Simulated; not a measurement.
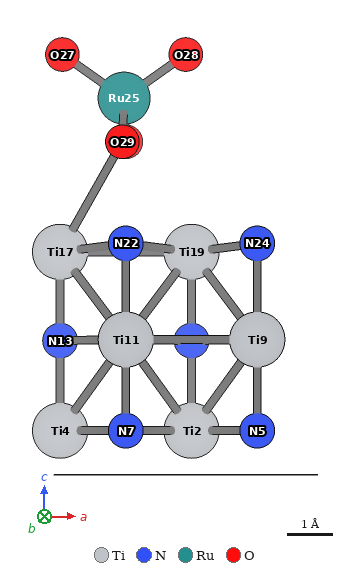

This is the input geometry for a constrained relaxation of a slab of composition Ti$_{12}$RuN$_{12}$O$_{4}$ (cut from the Fm-3m phase). A ball-and-stick model of the cell of the calculation, outlined in the plane, without the vacuum (origin shifted), seen along the b axis.

Case: 1 RuO4 a cell, flat, over a top N site. The slab is the (1 0 0) face of TiN with RuO4 on it. 8 atoms are held fixed.

Method: DFT PBE+D3(BJ), scalar-relativistic, plane waves, PAW.

Input
```yaml
crystal:
  lattice:
    - [5.9476498271, 0.0, 0.0]
    - [0.0, 5.9476498271, 0.0]
    - [0.0, 0.0, 24.1801235249]
  atoms:
    - { symbol: Ti, position: [0.25, 0.25, 0.3308502536] }
    - { symbol: Ti, position: [0.25, 0.75, 0.3308502536] }
    - { symbol: Ti, position: [0.75, 0.25, 0.3308502536] }
    - { symbol: Ti, position: [0.75, 0.75, 0.3308502536] }
    - { symbol: "N", position: [0.5, 0.5, 0.3308502536] }
    - { symbol: "N", position: [0.5, 0.0, 0.3308502536] }
    - { symbol: "N", position: [0.0, 0.5, 0.3308502536] }
    - { symbol: "N", position: [0.0, 0.0, 0.3308502536] }
    - { symbol: Ti, position: [0.5, 0.5, 0.4161123527] }
    - { symbol: Ti, position: [0.5, 0.0, 0.4161123527] }
    - { symbol: Ti, position: [0.0, 0.5, 0.4161123527] }
    - { symbol: Ti, position: [0.0, 0.0, 0.4161123527] }
    - { symbol: "N", position: [0.75, 0.75, 0.4150818193] }
    - { symbol: "N", position: [0.75, 0.25, 0.4150818193] }
    - { symbol: "N", position: [0.25, 0.75, 0.4150818193] }
    - { symbol: "N", position: [0.25, 0.25, 0.4150818193] }
    - { symbol: Ti, position: [0.75, 0.75, 0.4980966585] }
    - { symbol: Ti, position: [0.75, 0.25, 0.4980966585] }
    - { symbol: Ti, position: [0.25, 0.75, 0.4980966585] }
    - { symbol: Ti, position: [0.25, 0.25, 0.4980966585] }
    - { symbol: "N", position: [0.0, 0.0, 0.5059962294] }
    - { symbol: "N", position: [0.0, 0.5, 0.5059962294] }
    - { symbol: "N", position: [0.5, 0.0, 0.5059962294] }
    - { symbol: "N", position: [0.5, 0.5, 0.5059962294] }
    - { symbol: Ru, position: [-0.0065760836, -0.234652791, 0.6419467342] }
    - { symbol: O, position: [0.0, 0.0, 0.6011156773] }
    - { symbol: O, position: [-0.2412334075, -0.2280928981, 0.6827736555] }
    - { symbol: O, position: [0.2280928981, -0.2412334075, 0.6827736555] }
    - { symbol: O, position: [-0.0131359765, -0.4693101148, 0.6011156773] }
basis:
  ecutwfc: 420
kpoints:
  mp_grid: { grid: [3, 3, 1] }
hamiltonian:
  xc: pbe
  dispersion: d3bj
scf:
  occupations: { method: gaussian, width: 0.1 }
output:
  forces: true
  eigenvalues: true
  write_density: true
  write_potential: true
  elf: true
  volumetric_format: npy
relax:
  adjacent_minimum: "off"
  f_tol: 0.04
  max_steps: 100
  constraints: [{ sites: [0, 1, 2, 3, 4, 5, 6, 7] }]
efield:
  axis: 3
  dipole_correction: true
  ramp_width: 0.04
```

Command:
```bash
dft run input.yaml --threads 8 --pin off --max-ram 20480MiB --backend cpu --events-out ev --progress --plain --runs-dir out
```

Q: Predict the outcome.

A: Over 29 accepted moves (31 points after the start) the energy falls by 4.522 eV per cell of the calculation. The largest force component left free by the constraints goes from 2.8 to 0.021 eV/Å. The line search rejected the trial steps at points 25, 28 of the run, counted from 0. O28 moves most: 2.21 Å at 8° to the normal (−c side). By element the largest moves are O 2.21 Å, Ru 1.19 Å, Ti 0.56 Å, N 0.11 Å. The lattice vectors keep their values. Among the contacts that change: Ti19–O28 4.468 → 1.750 Å, Ti18–O26 3.260 → 1.750 Å, Ti17–O29 3.145 → 1.769 Å, N14–Ti18 2.007 → 2.588 Å. New near contacts form, among them: Ti18–O26 (3.26 → 1.75 Å), Ti19–O28 (4.47 → 1.75 Å). Among the angles between lasting bonds that change: O26–Ru25–O29 109.5° → 87.2°, O27–Ru25–O29 109.5° → 128.5°, Ti12–N21–Ti18 84.8° → 103.2°.

History of the run:

| step | E − E(0), meV/atom | largest force component, eV/Å | note |
| --- | --- | --- | --- |
| 0 | 0.00 | 2.7976 |  |
| 1 | -15.15 | 0.5447 |  |
| 2 | -18.59 | 0.1408 |  |
| 3 | -21.26 | 0.2767 |  |
| 4 | -24.53 | 0.2939 |  |
| 5 | -28.44 | 0.3382 |  |
| 6 | -32.97 | 0.4613 |  |
| 7 | -38.24 | 0.6713 |  |
| 8 | -44.73 | 0.8905 |  |
| 9 | -51.86 | 1.0148 |  |
| 10 | -58.87 | 1.0408 |  |
| 11 | -65.79 | 1.0077 |  |
| 12 | -73.33 | 0.9863 |  |
| 13 | -81.59 | 1.0014 |  |
| 14 | -90.13 | 1.0210 |  |
| 16 | -105.50 | 1.2881 |  |
| 17 | -116.28 | 0.9618 |  |
| 18 | -120.65 | 0.3431 |  |
| 19 | -122.80 | 0.3652 |  |
| 20 | -125.61 | 0.4307 |  |
| 21 | -129.80 | 0.7637 |  |
| 22 | -136.28 | 1.0556 |  |
| 23 | -143.22 | 1.0737 |  |
| 24 | -149.83 | 1.5962 |  |
| 25 | -148.09 | 5.1197 | rejected |
| 27 | -155.44 | 0.2588 |  |
| 28 | -155.37 | 0.3318 | rejected |
| 29 | -155.67 | 0.0967 |  |
| 30 | -155.89 | 0.0308 |  |
| 31 | -155.94 | 0.0207 |  |

The end point in the same view:

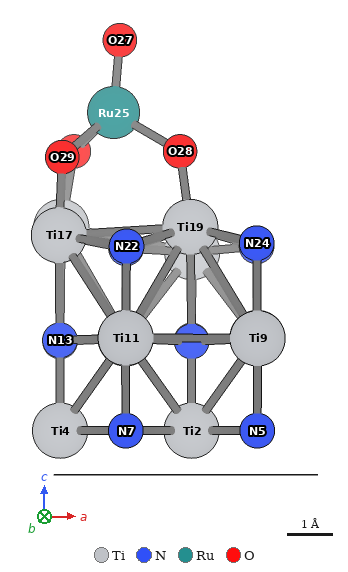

Limits of the set-up: the periodic images lie only 5.9 Å apart, so the values are limited by the cell's size.

Time and hardware: the PBE+D3(BJ) relaxation behind this (29 atoms in its input) needed 16 min of wall time on 8 threads of AMD EPYC (Zen 3), with a peak memory of 3 GiB. The host was shared with other jobs. The program was a development build.
